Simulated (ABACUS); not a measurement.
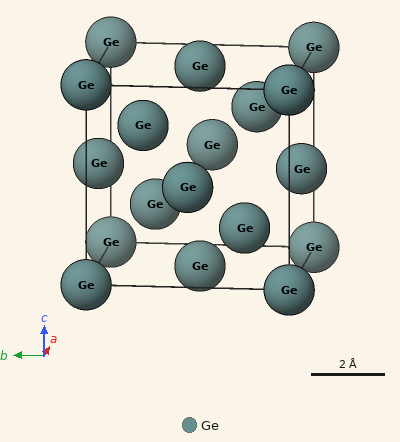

Figure 1. The structure as given in the input (spheres-only view of the cell 4 times as large as that of the calculation, set on its symmetry axes, seen at an oblique angle).

# Run report: Ge, geometry relaxation (part 1 of 3)

- system: Ge (Fd-3m, 2 atoms in the cell)
- method: Kohn-Sham DFT of a periodic cell, LDA, PseudoDojo NC SR 0.4.1 LDA standard, no spin polarisation (ABACUS 3.10.1)

The structure derives from an entry of the Crystallography Open Database.

What the program printed:
```
ABACUS v3.10.1

               Atomic-orbital Based Ab-initio Computation at UStc

 ------------------------------------------------------------------------------------

 READING GENERAL INFORMATION
                           global_out_dir = OUT.Ge/
                           global_in_card = INPUT
                               pseudo_dir = ./
                              orbital_dir = ./
                                    DSIZE = 4
                                    GSIZE = 1

 READING UNITCELL INFORMATION
                                    ntype = 1
                  lattice constant (Bohr) = 1.88973
              lattice constant (Angstrom) = 1

 READING ATOM TYPE 1
                               atom label = Ge
                      L=0, number of zeta = 2
                      L=1, number of zeta = 2
                      L=2, number of zeta = 2
             number of atom for this type = 2

                        TOTAL ATOM NUMBER = 2
DIRECT COORDINATES
    atom                   x                   y                   z     mag                  vx                  vy                  vz
taud_Ge1            0.2500000000        0.2500000000        0.2500000000  0.0000        0.0000000000        0.0000000000        0.0000000000
taud_Ge2            0.0000000000        0.0000000000        0.0000000000  0.0000        0.0000000000        0.0000000000        0.0000000000

                          Volume (Bohr^3) = 303.866
                             Volume (A^3) = 45.0283

 Lattice vectors: (Cartesian coordinate: in unit of a_0)
                   +0             +2.8237             +2.8237
              +2.8237                  +0             +2.8237
              +2.8237             +2.8237                  +0
 Reciprocal vectors: (Cartesian coordinate: in unit of 2 pi/a_0)
            -0.177073           +0.177073           +0.177073
            +0.177073           -0.177073           +0.177073
            +0.177073           +0.177073           -0.177073
 The esolver type has been set to : ksdft_lcao

                PAO radial cut off (Bohr) = 10

 Read in pseudopotential file is Ge.upf
                     pseudopotential type = NC
          exchange-correlation functional = SLA PW NOGXNOGC
                 nonlocal core correction = 1
                        valence electrons = 14
                                     lmax = 2
                           number of zeta = 3
                     number of projectors = 6
                           L of projector = 0
                           L of projector = 0
                           L of projector = 1
                           L of projector = 1
                           L of projector = 2
                           L of projector = 2
 XC functional updated to : pz
          exchange-correlation functional = PZ
     initial pseudo atomic orbital number = 18

 SETUP THE ELECTRONS NUMBER
            electron number of element Ge = 14
      total electron number of element Ge = 28
            AUTOSET number of electrons:  = 28
                           occupied bands = 14
                                   NLOCAL = 36
                                   NBANDS = 18
                                   NBANDS = 18
                                   NLOCAL = 36

%%%%%%%%%%%%%%%%%%%%%%%%%%%%%%%%%%%%%%%%%%%%%%%%%%%%%%%%%%%%%%%%%%%%%%%%%%%%%%%%%%%%%%%%%%%%%%%%%%%%%%%%%%
 Warning: the number of valence electrons in pseudopotential > 4 for Ge: [Ar] 3d10 4s2 4p2
 Pseudopotentials with additional electrons can yield (more) accurate outcomes, but may be less efficient.
 If you're confident that your chosen pseudopotential is appropriate, you can safely ignore this warning.
%%%%%%%%%%%%%%%%%%%%%%%%%%%%%%%%%%%%%%%%%%%%%%%%%%%%%%%%%%%%%%%%%%%%%%%%%%%%%%%%%%%%%%%%%%%%%%%%%%%%%%%%%%

 SETUP THE PLANE WAVE BASIS
 energy cutoff for charge/potential (unit:Ry) = 400
            fft grid for charge/potential = [ 50, 50, 50 ]
                        fft grid division = [ 5, 5, 5 ]
        big fft grid for charge/potential = [ 10, 10, 10 ]
                                     nbxx = 300
                                     nrxx = 37500

 SETUP PLANE WAVES FOR CHARGE/POTENTIAL
                    number of plane waves = 40857
                         number of sticks = 1561

 PARALLEL PW FOR CHARGE/POTENTIAL
     PROC   COLUMNS(POT)             PW
        1            390          10214
        2            390          10215
        3            389          10214
        4            392          10214
 --------------- sum -------------------
        4           1561          40857
                            number of |g| = 383
                                  max |g| = 36.1206
                                  min |g| = 0.250838

----------- Double Check Mixing Parameters Begin ------------
mixing_type: broyden
mixing_beta: 0.7
mixing_gg0: 1
mixing_gg0_min: 0.1
mixing_ndim: 8
----------- Double Check Mixing Parameters End ------------

 LATTICE VECTORS: (CARTESIAN COORDINATE: IN UNIT OF A0)
                   +0             +2.8237             +2.8237
              +2.8237                  +0             +2.8237
              +2.8237             +2.8237                  +0
                       right hand lattice = 1
                                   NORM_A = 3.99332
                                   NORM_B = 3.99332
                                   NORM_C = 3.99332
                           ALPHA (DEGREE) = 60
                           BETA  (DEGREE) = 60
                           GAMMA (DEGREE) = 60

 The lattice vectors have been changed (STRU_SIMPLE.cif)

(for optimal symmetric configuration:)
                             BRAVAIS TYPE = 3
                     BRAVAIS LATTICE NAME = 03. Cubic F (face-centered)
                                    ibrav = 3
                                    IBRAV = 3
                                  BRAVAIS = FACE CENTERED CUBIC
                       LATTICE CONSTANT A = 5.6474
Original cell was already a primitive cell.
                        ROTATION MATRICES = 48
              PURE POINT GROUP OPERATIONS = 24
                   SPACE GROUP OPERATIONS = 48
                                       C2 = 3
                                       C3 = 8
                                       C4 = 0
                                       C6 = 0
                                       S1 = 6
                                       S3 = 0
                                       S4 = 6
                                       S6 = 0
                              POINT GROUP = T_d
               POINT GROUP IN SPACE GROUP = O_h

 SETUP K-POINTS
                                    nspin = 1
                   Input type of k points = Monkhorst-Pack(Gamma)
                                   nkstot = 343
                       right hand lattice = 1
(for reciprocal lattice: )
                             BRAVAIS TYPE = 2
                     BRAVAIS LATTICE NAME = 02. Cubic I (body-centered)
                                    ibrav = 2
                       right hand lattice = 1
(for k-lattice: )
                             BRAVAIS TYPE = 2
                     BRAVAIS LATTICE NAME = 02. Cubic I (body-centered)
                                    ibrav = 2
                       right hand lattice = 1
                        ROTATION MATRICES = 48
                               nkstot_ibz = 20
K-POINTS REDUCTION ACCORDING TO SYMMETRY
     IBZ    DIRECT_X    DIRECT_Y    DIRECT_Z  WEIGHT  ibz2bz
       1  0.00000000  0.00000000  0.00000000  0.0029       0
       2  0.14285714  0.14285714  0.14285714  0.0233       1
       3  0.28571429  0.28571429  0.28571429  0.0233       2
       4  0.42857143  0.42857143  0.42857143  0.0233       3
       5  0.14285714  0.14285714  0.00000000  0.0175       8
       6  0.28571429  0.14285714  0.28571429  0.0700       9
       7  0.42857143  0.28571429  0.42857143  0.0700      10
       8 -0.42857143  0.42857143  0.42857143  0.0700      11
       9  0.42857143  0.28571429  0.28571429  0.0700      12
      10  0.28571429  0.14285714  0.14285714  0.0350      13
      11  0.28571429  0.28571429  0.00000000  0.0175      16
      12  0.42857143  0.42857143  0.14285714  0.0700      17
      13 -0.28571429  0.42857143  0.42857143  0.0700      18
      14 -0.42857143  0.28571429  0.28571429  0.0350      19
      15  0.42857143  0.42857143  0.00000000  0.0175      24
      16 -0.14285714  0.42857143  0.42857143  0.0350      25
      17  0.42857143  0.28571429  0.14285714  0.0700      66
      18 -0.42857143  0.42857143  0.28571429  0.1399      67
      19 -0.42857143  0.42857143  0.14285714  0.0700      74
      20 -0.28571429  0.42857143  0.28571429  0.0700      75

                               nkstot now = 20
[... K-POINTS DIRECT COORDINATES: 20 rows ...]

           k-point number in this process = 20
       minimum distributed K point number = 20
[... stars of the k points ...]

[... K-POINTS CARTESIAN COORDINATES: 20 rows ...]

[... K-POINTS DIRECT COORDINATES: 20 rows ...]

 SETUP PLANE WAVES FOR WAVE FUNCTIONS
     energy cutoff for wavefunc (unit:Ry) = 100
              fft grid for wave functions = [ 50, 50, 50 ]
                    number of plane waves = 6423
                         number of sticks = 451

 PARALLEL PW FOR WAVE FUNCTIONS
     PROC   COLUMNS(POT)             PW
        1            113           1607
        2            113           1606
        3            113           1606
        4            112           1604
 --------------- sum -------------------
        4            451           6423

 SET NONLOCAL PSEUDOPOTENTIAL PROJECTORS
 max number of nonlocal projetors among all species is 6

 -------------------------------------------
 SELF-CONSISTENT
 -------------------------------------------

 SETUP SEARCHING RADIUS FOR PROGRAM TO SEARCH ADJACENT ATOMS
                  longest orb rcut (Bohr) = 7
   longest nonlocal projector rcut (Bohr) = 1.94
                     search radius (Bohr) = 17.9
              searching radius is (Bohr)) = 17.9
         searching radius unit is (Bohr)) = 1.89
                         PeriodicBoundary = 1
                        Radius(unit:lat0) = 9.46
                                   glayer = [ 4, 4, 4 ]
                             glayer_minus = [ 3, 3, 3 ]

Find the coordinate range of the input atom(unit:lat0).
                                  min_tau = [ -16.9, -16.9, -16.9 ]
                                  max_tau = [ 18.4, 18.4, 18.4 ]
                                BoxNumber = [ 7, 7, 7 ]

 SETUP EXTENDED REAL SPACE GRID FOR GRID INTEGRATION
                          real space grid = [ 50, 50, 50 ]
                 big cell numbers in grid = [ 10, 10, 10 ]
             meshcell numbers in big cell = [ 5, 5, 5 ]
                        extended fft grid = [ 12, 12, 12 ]
                dimension of extened grid = [ 35, 35, 35 ]
                            UnitCellTotal = 125
              Atom number in sub-FFT-grid = 2
    Local orbitals number in sub-FFT-grid = 36
                                ParaV.nnr = 23814
                                 init_chg = atomic

 LCAO ALGORITHM --------------- ION=   1  ELEC=   1--------------------------------

 Density error is 0.0369887416644
----------------------------------------------------------
     Energy           Rydberg                 eV
----------------------------------------------------------
 E_KohnSham     -356.8871247423      -4855.6984393314
 E_Harris       -356.1754075564      -4846.0150302390
 E_Fermi        0.6639889113         9.0340326032
----------------------------------------------------------

 LCAO ALGORITHM --------------- ION=   1  ELEC=   2--------------------------------

 Density error is 0.0123176416271
----------------------------------------------------------
     Energy           Rydberg                 eV
----------------------------------------------------------
 E_KohnSham     -356.8869241418      -4855.6957100221
 E_Harris       -356.6587798104      -4852.5916471492
 E_Fermi        0.6787920407         9.2354395111
----------------------------------------------------------

 LCAO ALGORITHM --------------- ION=   1  ELEC=   3--------------------------------

 Density error is 0.000737044827336
----------------------------------------------------------
     Energy           Rydberg                 eV
----------------------------------------------------------
 E_KohnSham     -356.8870252397      -4855.6970855296
 E_Harris       -356.8798470133      -4855.5994207494
 E_Fermi        0.6856904430         9.3292970889
----------------------------------------------------------

 LCAO ALGORITHM --------------- ION=   1  ELEC=   4--------------------------------

 Density error is 6.79521635266e-05
----------------------------------------------------------
     Energy           Rydberg                 eV
----------------------------------------------------------
 E_KohnSham     -356.8870253977      -4855.6970876795
 E_Harris       -356.8852811196      -4855.6733555581
 E_Fermi        0.6858584663         9.3315831638
----------------------------------------------------------

 LCAO ALGORITHM --------------- ION=   1  ELEC=   5--------------------------------

 Density error is 8.79216879111e-06
----------------------------------------------------------
     Energy           Rydberg                 eV
----------------------------------------------------------
 E_KohnSham     -356.8870254025      -4855.6970877452
 E_Harris       -356.8866292149      -4855.6916973363
 E_Fermi        0.6859128433         9.3323230009
```

The LDA cell relaxation behind this (2 atoms in its input) took 13 s on 4 MPI ranks of Intel Xeon Platinum 8375C (Ice Lake). The host was shared, so the time is rough.
